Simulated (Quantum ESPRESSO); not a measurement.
Electronic-structure run, with input and output: MoS$_{2}$ (part 1 of 2)

System: MoS$_{2}$ (P-6m2, 3 atoms in the cell).
Method: Kohn-Sham DFT of a periodic cell, LDA, GBRV 1.5 LDA, no spin polarisation (Quantum ESPRESSO 7.5).

The structure derives from a Materials Project entry.

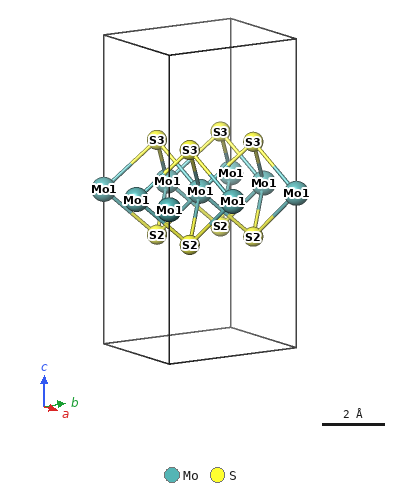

**Figure 1.** The structure (ball-and-stick view of the 2 × 2 repeat of the cell, with the vacuum cut short, seen slightly off an axis; atoms are numbered from 1 in the order of the input). An atom can appear more than once, as a periodic image.

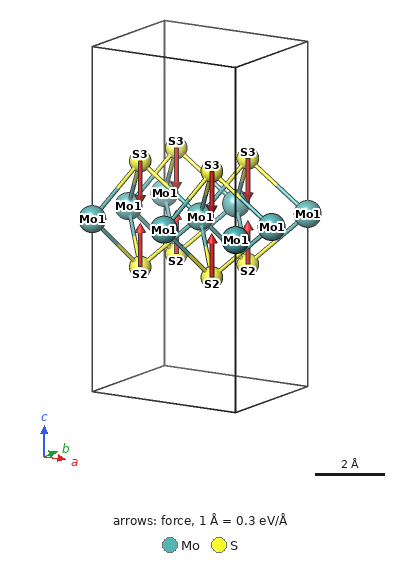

**Figure 2.** Forces on the atoms as red arrows (ball-and-stick view of the 2 × 2 repeat of the cell, with the vacuum cut short, seen slightly off an axis; atoms are numbered from 1 in the order of the input). The largest act on S2, S3 (0.39 eV/Å). The geometry is not a stationary point of this energy.

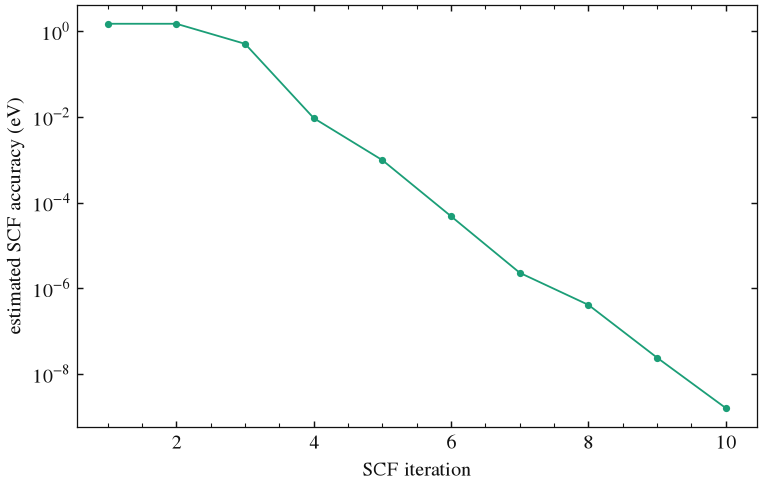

**Figure 3.** Convergence of the self-consistent field: estimated SCF accuracy against the iteration. The field takes 10 iterations in all.

These pictures come from the run below.

The input:
```
&CONTROL
  calculation = 'scf'
  prefix = 'pwscf'
  outdir = './tmp'
  pseudo_dir = './pseudo'
  tprnfor = .true.
  tstress = .true.
  disk_io = 'low'
/
&SYSTEM
  ibrav = 0
  celldm(1) = 8
  nat = 3
  ntyp = 2
  ecutwfc = 45
  ecutrho = 360
  nbnd = 20
  occupations = 'smearing'
  smearing = 'fd'
  degauss = 0.00367493
/
&ELECTRONS
  conv_thr = 6d-10
  electron_maxstep = 120
  mixing_beta = 0.5
/
ATOMIC_SPECIES
Mo    95.9500 mo_lda_v1.uspp.F.UPF
S     32.0600 s_lda_v1.4.uspp.F.UPF
CELL_PARAMETERS alat
  0.7521407802045   0.0000000000000   0.0000000000000
 -0.3760703901022   0.6513730228704   0.0000000000000
  0.0000000000000   0.0000000000000   4.0947057981814
ATOMIC_POSITIONS crystal
Mo     0.0000000000    0.0000000000    0.0000000000
S      0.3333333333    0.6666666667    0.9105070200
S      0.3333333333    0.6666666667    0.0894929800
K_POINTS automatic
10 10 2 0 0 0
```

File bands.in:
```
&CONTROL
  calculation = 'bands'
  prefix = 'pwscf'
  outdir = './tmp'
  pseudo_dir = './pseudo'
  disk_io = 'low'
  verbosity = 'high'
/
&SYSTEM
  ibrav = 0
  celldm(1) = 8
  nat = 3
  ntyp = 2
  ecutwfc = 45
  ecutrho = 360
  nbnd = 20
  occupations = 'smearing'
  smearing = 'fd'
  degauss = 0.00367493
/
&ELECTRONS
  conv_thr = 1d-08
  electron_maxstep = 120
  mixing_beta = 0.5
  diago_full_acc = .true.
  startingwfc = 'random'
/
ATOMIC_SPECIES
Mo    95.9500 mo_lda_v1.uspp.F.UPF
S     32.0600 s_lda_v1.4.uspp.F.UPF
CELL_PARAMETERS alat
  0.7521407802045   0.0000000000000   0.0000000000000
 -0.3760703901022   0.6513730228704   0.0000000000000
  0.0000000000000   0.0000000000000   4.0947057981814
ATOMIC_POSITIONS crystal
Mo     0.0000000000    0.0000000000    0.0000000000
S      0.3333333333    0.6666666667    0.9105070200
S      0.3333333333    0.6666666667    0.0894929800
K_POINTS crystal
60
 0.0000000000  0.0000000000  0.0000000000 1
 0.0555555556  0.0000000000  0.0000000000 1
 0.1111111111  0.0000000000  0.0000000000 1
 0.1666666667  0.0000000000  0.0000000000 1
 0.2222222222  0.0000000000  0.0000000000 1
 0.2777777778  0.0000000000  0.0000000000 1
 0.3333333333  0.0000000000  0.0000000000 1
 0.3888888889  0.0000000000  0.0000000000 1
 0.4444444444  0.0000000000  0.0000000000 1
 0.5000000000  0.0000000000  0.0000000000 1
 0.4666666667  0.0666666667  0.0000000000 1
 0.4333333333  0.1333333333  0.0000000000 1
 0.4000000000  0.2000000000  0.0000000000 1
 0.3666666667  0.2666666667  0.0000000000 1
 0.3333333333  0.3333333333  0.0000000000 1
 0.3030303030  0.3030303030  0.0000000000 1
 0.2727272727  0.2727272727  0.0000000000 1
 0.2424242424  0.2424242424  0.0000000000 1
 0.2121212121  0.2121212121  0.0000000000 1
 0.1818181818  0.1818181818  0.0000000000 1
 0.1515151515  0.1515151515  0.0000000000 1
 0.1212121212  0.1212121212  0.0000000000 1
 0.0909090909  0.0909090909  0.0000000000 1
 0.0606060606  0.0606060606  0.0000000000 1
 0.0303030303  0.0303030303  0.0000000000 1
 0.0000000000  0.0000000000  0.0000000000 1
 0.0000000000  0.0000000000  0.5000000000 1
 0.0500000000  0.0000000000  0.5000000000 1
 0.1000000000  0.0000000000  0.5000000000 1
 0.1500000000  0.0000000000  0.5000000000 1
 0.2000000000  0.0000000000  0.5000000000 1
 0.2500000000  0.0000000000  0.5000000000 1
 0.3000000000  0.0000000000  0.5000000000 1
 0.3500000000  0.0000000000  0.5000000000 1
 0.4000000000  0.0000000000  0.5000000000 1
 0.4500000000  0.0000000000  0.5000000000 1
 0.5000000000  0.0000000000  0.5000000000 1
 0.4722222222  0.0555555556  0.5000000000 1
 0.4444444444  0.1111111111  0.5000000000 1
 0.4166666667  0.1666666667  0.5000000000 1
 0.3888888889  0.2222222222  0.5000000000 1
 0.3611111111  0.2777777778  0.5000000000 1
 0.3333333333  0.3333333333  0.5000000000 1
 0.3076923077  0.3076923077  0.5000000000 1
 0.2820512821  0.2820512821  0.5000000000 1
 0.2564102564  0.2564102564  0.5000000000 1
 0.2307692308  0.2307692308  0.5000000000 1
 0.2051282051  0.2051282051  0.5000000000 1
 0.1794871795  0.1794871795  0.5000000000 1
 0.1538461538  0.1538461538  0.5000000000 1
 0.1282051282  0.1282051282  0.5000000000 1
 0.1025641026  0.1025641026  0.5000000000 1
 0.0769230769  0.0769230769  0.5000000000 1
 0.0512820513  0.0512820513  0.5000000000 1
 0.0256410256  0.0256410256  0.5000000000 1
 0.0000000000  0.0000000000  0.5000000000 1
 0.5000000000  0.0000000000  0.5000000000 1
 0.5000000000  0.0000000000  0.0000000000 1
 0.3333333333  0.3333333333  0.0000000000 1
 0.3333333333  0.3333333333  0.5000000000 1
```

Run as:
```bash
OMP_NUM_THREADS=1 mpirun -n 2 pw.x -nk 2 -in pw.in > pw.out
OMP_NUM_THREADS=1 mpirun -n 2 pw.x -nk 2 -in bands.in > bands.out
```

Log:
```
This program is part of the open-source Quantum ESPRESSO suite
     for quantum simulation of materials; please cite
         "P. Giannozzi et al., J. Phys.:Condens. Matter 21 395502 (2009);
         "P. Giannozzi et al., J. Phys.:Condens. Matter 29 465901 (2017);
         "P. Giannozzi et al., J. Chem. Phys. 152 154105 (2020);
          URL
     in publications or presentations arising from this work. More details at

     Message from routine setup:
     using ibrav=0 with symmetry is DISCOURAGED, use correct ibrav instead

     K-points division:     npool     =       2
     Subspace diagonalization in iterative solution of the eigenvalue problem:
     a serial algorithm will be used

     G-vector sticks info
     --------------------
     sticks:   dense  smooth     PW     G-vecs:    dense   smooth      PW
     Sum         913     439    139               118481    41773    6815

     Using Slab Decomposition

     bravais-lattice index     =            0
     lattice parameter (alat)  =       8.0000  a.u.
     unit-cell volume          =    1027.1209 (a.u.)^3
     number of atoms/cell      =            3
     number of atomic types    =            2
     number of electrons       =        26.00
     number of Kohn-Sham states=           20
     kinetic-energy cutoff     =      45.0000  Ry
     charge density cutoff     =     360.0000  Ry
     scf convergence threshold =      6.0E-10
     mixing beta               =       0.5000
     number of iterations used =            8  plain     mixing
     Exchange-correlation=  SLA  PZ   NOGX NOGC
                           (   1   1   0   0   0   0   0)

     celldm(1)=   8.000000  celldm(2)=   0.000000  celldm(3)=   0.000000
     celldm(4)=   0.000000  celldm(5)=   0.000000  celldm(6)=   0.000000

     crystal axes: (cart. coord. in units of alat)
               a(1) = (   0.752141   0.000000   0.000000 )
               a(2) = (  -0.376070   0.651373   0.000000 )
               a(3) = (   0.000000   0.000000   4.094706 )

     reciprocal axes: (cart. coord. in units 2 pi/alat)
               b(1) = (  1.329538  0.767609 -0.000000 )
               b(2) = (  0.000000  1.535219  0.000000 )
               b(3) = (  0.000000 -0.000000  0.244218 )

     PseudoPot. # 1 for Mo read from file:
     mo_lda_v1.uspp.F.UPF
     Pseudo is Ultrasoft + core correction, Zval = 14.0
     Generated by new atomic code, or converted to UPF format
     Using radial grid of  889 points,  6 beta functions with:
                l(1) =   0
                l(2) =   0
                l(3) =   1
                l(4) =   1
                l(5) =   2
                l(6) =   2
     Q(r) pseudized with  6 coefficients,  rinner =    1.000   1.000   1.000
                                                       1.000   1.000

     PseudoPot. # 2 for S  read from file:
     s_lda_v1.4.uspp.F.UPF
     Pseudo is Ultrasoft + core correction, Zval =  6.0
     Generated by new atomic code, or converted to UPF format
     Using radial grid of  907 points,  6 beta functions with:
                l(1) =   0
                l(2) =   0
                l(3) =   1
                l(4) =   1
                l(5) =   2
                l(6) =   2
     Q(r) pseudized with  8 coefficients,  rinner =    1.300   1.300   1.300
                                                       1.300   1.300

     atomic species   valence    mass     pseudopotential
     Mo               14.00    95.95000     Mo( 1.00)
     S                 6.00    32.06000     S ( 1.00)

     12 Sym. Ops. (no inversion) found

   Cartesian axes

     site n.     atom                  positions (alat units)
         1        Mo     tau(   1) = (   0.0000000   0.0000000   0.0000000  )
         2        S      tau(   2) = (  -0.0000000   0.4342487   3.7282584  )
         3        S      tau(   3) = (  -0.0000000   0.4342487   0.3664474  )

     number of k points=    28  Fermi-Dirac smearing, width (Ry)=  0.0037
                       cart. coord. in units 2pi/alat
        k(    1) = (   0.0000000   0.0000000   0.0000000), wk =   0.0100000
        k(    2) = (   0.0000000   0.0000000  -0.1221089), wk =   0.0100000
        k(    3) = (   0.0000000   0.1535219   0.0000000), wk =   0.0600000
        k(    4) = (   0.0000000   0.1535219  -0.1221089), wk =   0.0600000
        k(    5) = (   0.0000000   0.3070437   0.0000000), wk =   0.0600000
        k(    6) = (   0.0000000   0.3070437  -0.1221089), wk =   0.0600000
        k(    7) = (   0.0000000   0.4605656   0.0000000), wk =   0.0600000
        k(    8) = (   0.0000000   0.4605656  -0.1221089), wk =   0.0600000
        k(    9) = (   0.0000000   0.6140875   0.0000000), wk =   0.0600000
        k(   10) = (   0.0000000   0.6140875  -0.1221089), wk =   0.0600000
        k(   11) = (   0.0000000  -0.7676093   0.0000000), wk =   0.0300000
        k(   12) = (   0.0000000  -0.7676093  -0.1221089), wk =   0.0300000
        k(   13) = (   0.1329538   0.2302828   0.0000000), wk =   0.0600000
        k(   14) = (   0.1329538   0.2302828  -0.1221089), wk =   0.0600000
        k(   15) = (   0.1329538   0.3838047   0.0000000), wk =   0.1200000
        k(   16) = (   0.1329538   0.3838047  -0.1221089), wk =   0.1200000
        k(   17) = (   0.1329538   0.5373265   0.0000000), wk =   0.1200000
        k(   18) = (   0.1329538   0.5373265  -0.1221089), wk =   0.1200000
        k(   19) = (   0.1329538   0.6908484   0.0000000), wk =   0.1200000
        k(   20) = (   0.1329538   0.6908484  -0.1221089), wk =   0.1200000
        k(   21) = (   0.2659077   0.4605656   0.0000000), wk =   0.0600000
        k(   22) = (   0.2659077   0.4605656  -0.1221089), wk =   0.0600000
        k(   23) = (   0.2659077   0.6140875   0.0000000), wk =   0.1200000
        k(   24) = (   0.2659077   0.6140875  -0.1221089), wk =   0.1200000
        k(   25) = (   0.2659077   0.7676093   0.0000000), wk =   0.0600000
        k(   26) = (   0.2659077   0.7676093  -0.1221089), wk =   0.0600000
        k(   27) = (   0.3988615   0.6908484   0.0000000), wk =   0.0600000
        k(   28) = (   0.3988615   0.6908484  -0.1221089), wk =   0.0600000

     Dense  grid:   118481 G-vectors     FFT dimensions: (  40,  40, 200)

     Smooth grid:    41773 G-vectors     FFT dimensions: (  25,  25, 144)

     Initial potential from superposition of free atoms

     starting charge      25.9991, renormalised to      26.0000

     negative rho (up, down):  8.264E-04 0.000E+00
     Starting wfcs are   21 randomized atomic wfcs

     Self-consistent Calculation

     iteration #  1     ecut=    45.00 Ry     beta= 0.50
     Davidson diagonalization with overlap
     ethr =  1.00E-02,  avg # of iterations =  5.5

     Threshold (ethr) on eigenvalues was too large:
     Diagonalizing with lowered threshold

     Davidson diagonalization with overlap
     ethr =  3.32E-04,  avg # of iterations =  5.6

     negative rho (up, down):  8.467E-04 0.000E+00

     total energy              =    -187.85602236 Ry
     estimated scf accuracy    <       0.11198928 Ry

     iteration #  2     ecut=    45.00 Ry     beta= 0.50
     Davidson diagonalization with overlap
     ethr =  4.31E-04,  avg # of iterations =  7.0

     negative rho (up, down):  8.426E-04 0.000E+00

     total energy              =    -187.85806490 Ry
     estimated scf accuracy    <       0.11338351 Ry

     iteration #  3     ecut=    45.00 Ry     beta= 0.50
     Davidson diagonalization with overlap
     ethr =  4.31E-04,  avg # of iterations =  2.0

     negative rho (up, down):  8.439E-04 0.000E+00
```

The LDA band structure behind this (3 atoms in its input) needed 79 s of wall time on 2 MPI ranks of Intel Xeon Platinum 8488C (Sapphire Rapids). The host was shared, so the time is rough.
